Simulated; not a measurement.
# SiO2: energy landscapes

This session takes SiO2 and sets out to disturb the structure and relax it again and break the symmetry and see whether a relaxation comes back.

Computed with an electronic-structure code (DFT PBEsol, scalar-relativistic, plane waves, PAW, unless a step's input says otherwise).

2 further runs of the same task are left out: 2 set aside as unsound or not needed.

### Step 1. Starting point

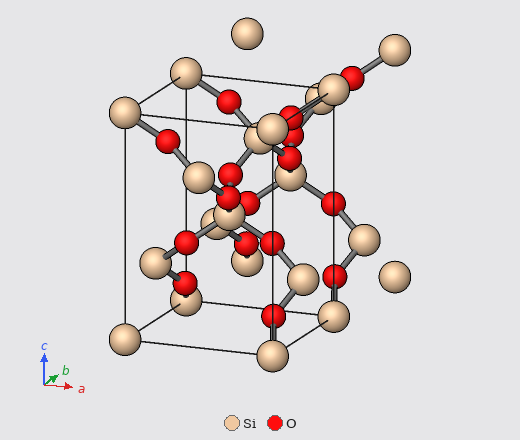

Start, viewed slightly off an axis; silicon light orange, oxygen red. 1×2×1 cells are drawn. Atoms on the faces are drawn again on the opposite ones.

Structure file:

```cif
data_structure
_symmetry_space_group_name_H-M 'I-42d'
_symmetry_Int_Tables_number 122
_cell_length_a 4.9800
_cell_length_b 4.9800
_cell_length_c 7.3373
_cell_angle_alpha 90.000
_cell_angle_beta 90.000
_cell_angle_gamma 90.000
_cell_volume 181.97
loop_
_atom_site_label
_atom_site_type_symbol
_atom_site_symmetry_multiplicity
_atom_site_Wyckoff_symbol
_atom_site_fract_x
_atom_site_fract_y
_atom_site_fract_z
_atom_site_occupancy
Si1 Si 4 a 0.00000 0.50000 0.25000 1
O1 O 8 d 0.90335 0.25000 0.12500 1
```

It is built from the cell relaxed beforehand with the same method (15.16 Å³/atom).

### Step 2. Zero of the scan

The input, input.yaml:

```yaml
crystal:
  lattice:
    - [0.0, -4.9799925299, 0.0]
    - [-4.9799925299, 0.0, 0.0]
    - [0.0, 0.0, -7.3372591083]
  atoms:
    - { symbol: Si, position: [0.0, 0.0, 0.0] }
    - { symbol: Si, position: [0.5, 0.5, 0.5] }
    - { symbol: Si, position: [0.0, 0.5, 0.25] }
    - { symbol: Si, position: [0.5, 1.0, 0.75] }
    - { symbol: O, position: [0.9033481991, 0.25, 0.125] }
    - { symbol: O, position: [0.4033481991, 0.75, 0.625] }
    - { symbol: O, position: [0.25, 0.4033481991, 0.375] }
    - { symbol: O, position: [0.75, 0.9033481991, 0.875] }
    - { symbol: O, position: [0.0966518009, 0.75, 0.125] }
    - { symbol: O, position: [0.5966518009, 0.25, 0.625] }
    - { symbol: O, position: [0.75, 0.5966518009, 0.375] }
    - { symbol: O, position: [0.25, 0.0966518009, 0.875] }
basis:
  ecutwfc: 420
kpoints:
  mp_grid: { grid: [4, 4, 4] }
hamiltonian:
  xc: pbesol
scf:
  occupations: { method: gaussian, width: 0.05 }
output:
  forces: true
  stress: true
  eigenvalues: true
  write_density: true
  write_potential: true
  elf: true
  volumetric_format: npy
```

Command:

```console
$ dft run input.yaml --threads 2 --pin off --max-ram 5120MiB --backend cpu --events-out ev --progress --plain --runs-dir out
```

Output, cut to the lines that bear on the results:

```text
Warning: RAYON_NUM_THREADS=2 ignored (pool sized by the plan → 2); use --threads N
[...]
Pseudopotentials: kind: paw
Pseudopotential: Si, paw, valence charge 4, recommended cutoff 420 eV (normal), Si.paw
Pseudopotential: O, paw, valence charge 6, recommended cutoff 420 eV (normal), O.paw
Functional definition: PBEsol
[...]
Crystal: 12 atoms, lattice volume = 181.966 Å³
Basis set: ecut = 420 eV, 3565 PW (Γ), exchange–correlation on 72×72×100 points (8 copies of the dense FFT grid, shifted against one another)
Bands: 44, of which v1, the nominal top of the filled ones, is band 32 counted from 1 (31 counted from 0)
Symmetry: 16 space group operations
Space group: I-42d (ITA 122), of the structure as read, at distance tolerance 5.7e-5 Å
[...]
E sigma→0 (E₀):  -6986.493952 eV
Fermi energy:    3.516559 eV
[...]
--- Forces (eV/Å), atoms counted from 1 ---
  atom   1  Si     0.00000000    -0.00000000     0.00000000
  atom   2  Si     0.00000000    -0.00000000    -0.00000000
  atom   3  Si    -0.00000000     0.00000000    -0.00000000
  atom   4  Si    -0.00000000     0.00000000     0.00000000
  atom   5  O     -0.00000000    -0.00052581     0.00000000
  atom   6  O     -0.00000000    -0.00052581    -0.00000000
  atom   7  O     -0.00052581    -0.00000000     0.00000000
  atom   8  O     -0.00052581     0.00000000    -0.00000000
[...]
--- Stress (GPa, compression-positive) ---
        0.024227       0.000000      -0.000000
        0.000000       0.024227       0.000000
       -0.000000      -0.000000       0.002442
  P = ⅓ Tr σ = 0.0170 GPa (0.170 kbar)
--- Band table (eV; the first three rows and the last of 18) ---
[...]
```

It took 8.4 s on 2 threads of Arm Neoverse V1, shared host; peak memory 0.42 GiB.

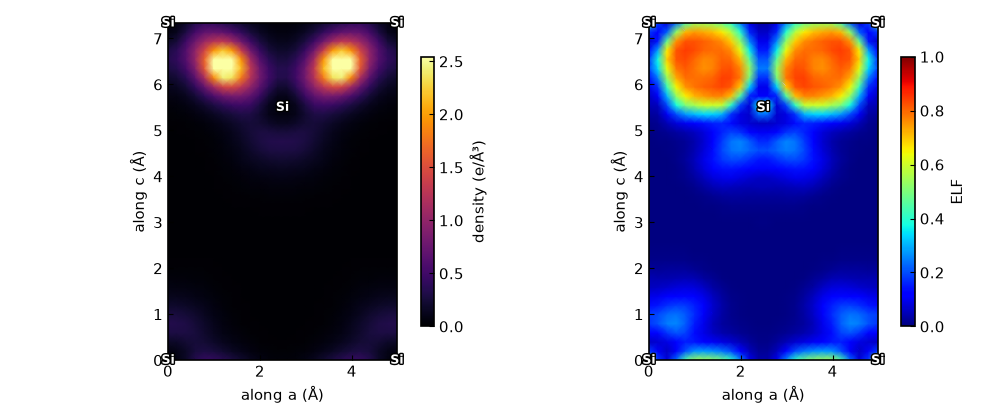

Density (left) and ELF (right) in a lattice plane of the grid's cell (edges 4.98 and 7.34 Å, at 0.000 of the third edge), which holds Si. Only atoms in the plane are labelled; the density scale stops at 2.54 e/Å³. Both are smooth fields of the valence electrons: close to the nuclei they are not physical.

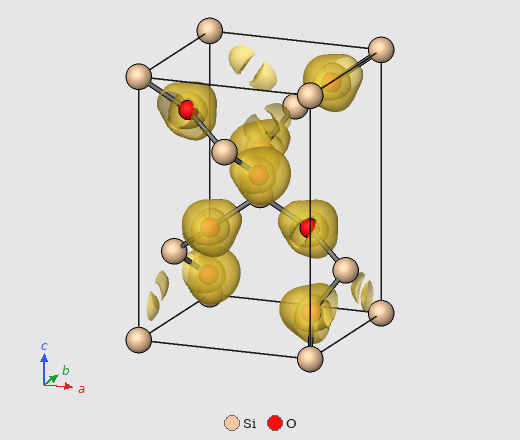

Surface of ELF = 0.80, drawn in one cell.

The highest ELF values outside the cores: 0.86 in the shell around O, 0.6 Å from O; 0.86 beside O, off the lines to its neighbours, 0.6 Å from O; 0.86 on the O–Si line, 0.7 Å from O.

The cell is repeated 2 times, 12 atoms in all. The reference gives a free energy of -6986.4940 eV, pressure 0.02 GPa, largest force 0.001 eV/Å and gap on the mesh 5.82 eV.

### Step 3. Changing settings: chi_scale 0.1

input.yaml, as its differences from that of step 2:

```diff
@@ -26,9 +26,6 @@
   occupations: { method: gaussian, width: 0.05 }
+  initial_density: { chi_scale: 0.1 }
 output:
   forces: true
+  eigenvalues: true
   stress: true
-  eigenvalues: true
-  write_density: true
-  write_potential: true
-  elf: true
-  volumetric_format: npy
```

Command:

```console
$ dft run input.yaml --threads 2 --pin off --max-ram 5120MiB --backend cpu --events-out ev --progress --plain --runs-dir out
```

Output, cut to the lines that bear on the results:

```text
Warning: RAYON_NUM_THREADS=2 ignored (pool sized by the plan → 2); use --threads N
[...]
[... 4 set-up lines as earlier in the session ...]
[...]
Crystal: 12 atoms, lattice volume = 181.966 Å³
[...]
  atom   5  O     -0.00000000    -0.00052639     0.00000000
  atom   6  O     -0.00000000    -0.00052639     0.00000000
  atom   7  O     -0.00052639     0.00000000     0.00000000
  atom   8  O     -0.00052639    -0.00000000     0.00000000
[...]
--- Stress (GPa, compression-positive) ---
        0.024191       0.000000       0.000000
        0.000000       0.024191       0.000000
       -0.000000       0.000000       0.002422
  P = ⅓ Tr σ = 0.0169 GPa (0.169 kbar)
--- Band table (eV; the first three rows and the last of 18) ---
[...]
```

Run time: 6.8 s. Hardware: 2 threads of Arm Neoverse V1, shared host; peak memory 0.39 GiB.

```
    run     ending  energy change  pressure (GPa)  gap (eV)  force (eV/Å)  cycles   time
 step 2  converged              0             0.0      5.82          0.00       6  8.4 s
variant  converged   0.0 meV/atom             0.0      5.82          0.00       8  6.8 s
```

Same state: the changed start leaves the energy within 0.5 meV/atom.

### Step 4. Breaking the symmetry

Cell sheared at random, sigma 0.03, atoms nudged by 0.01 Å. Displacements in the unstrained cell, with the mean shift removed:

```
atom  ux (Å)  uy (Å)  uz (Å)
 Si1  -0.008  -0.009   0.005
 Si2   0.003  -0.002   0.005
 Si3   0.016   0.006  -0.001
 Si4   0.008   0.005  -0.001
  O5   0.007   0.013   0.011
  O6   0.002  -0.012  -0.009
  O7   0.009   0.001   0.002
  O8   0.004  -0.013   0.000
  O9   0.002   0.001  -0.015
 O10  -0.017  -0.001  -0.004
 O11  -0.011   0.000  -0.009
 O12  -0.015   0.010   0.017
```

Strain (xx, yy, zz, yz, xz, xy; engineering shear): (-0.0683, 0.0732, -0.0048, -0.0318, -0.0372, 0.0073).

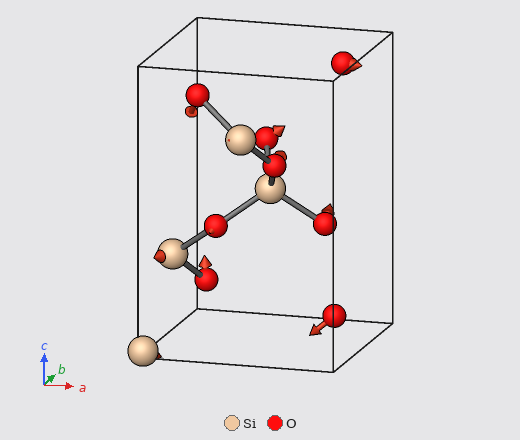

The displacements as arrows, enlarged. Each atom of the cell is drawn once.

### Step 5. The disturbed cell, one point

The input, input.yaml:

```yaml
crystal:
  lattice:
    - [-0.0180911655, -5.3443338678, 0.0791951411]
    - [-4.6397353159, -0.0180911655, 0.0926005798]
    - [0.1364328246, 0.1166819562, -7.3017748266]
  atoms:
    - { symbol: Si, position: [0.0017659357, 0.0016466236, -0.0006741107] }
    - { symbol: Si, position: [0.5003448114, 0.4993673747, 0.4993275889] }
    - { symbol: Si, position: [-0.0013027675, 0.4967951633, 0.2501557621] }
    - { symbol: Si, position: [0.4989534723, 0.9983335132, 0.7501978015] }
    - { symbol: O, position: [0.9007729975, 0.2486203746, 0.1235202397] }
    - { symbol: O, position: [0.4057274799, 0.7496284735, 0.6261950504] }
    - { symbol: O, position: [0.2497981238, 0.4015240675, 0.3746787878] }
    - { symbol: O, position: [0.752549798, 0.9024522667, 0.8750673185] }
    - { symbol: O, position: [0.0965486299, 0.7495904472, 0.1270334505] }
    - { symbol: O, position: [0.5967564979, 0.2534306054, 0.6255959952] }
    - { symbol: O, position: [0.7500027051, 0.5988486215, 0.3762667087] }
    - { symbol: O, position: [0.248082316, 0.0997624688, 0.8726354074] }
basis:
  ecutwfc: 420
kpoints:
  mp_grid: { grid: [4, 4, 4] }
hamiltonian:
  xc: pbesol
scf:
  occupations: { method: gaussian, width: 0.05 }
output:
  forces: true
  stress: true
  eigenvalues: true
```

Command:

```console
$ dft run input.yaml --threads 2 --pin off --max-ram 5120MiB --backend cpu --events-out ev --progress --plain --runs-dir out
```

Output, cut to the lines that bear on the results:

```text
Warning: RAYON_NUM_THREADS=2 ignored (pool sized by the plan → 2); use --threads N
[...]
[... 4 set-up lines as earlier in the session ...]
[...]
Crystal: 12 atoms, lattice volume = 180.945 Å³
[...]
  atom   5  O     -0.07112587     1.55596747     0.06205534
  atom   6  O      0.87495922     1.75010610     0.90821543
  atom   7  O     -0.15173909     0.20961378     0.30518721
  atom   8  O     -0.19848622     0.59280749     0.58765483
[...]
--- Stress (GPa, compression-positive) ---
       17.329054      -0.450613       8.278218
       -0.450611     -14.607972       4.276057
        8.278222       4.276059       3.259529
  P = ⅓ Tr σ = 1.9935 GPa (19.935 kbar)
--- Band table (eV; the first three rows and the last of 36) ---
[...]
```

It took 15 s on 2 threads of Arm Neoverse V1, shared host; peak memory 0.48 GiB.

(Part 1 of 3 ends here.)
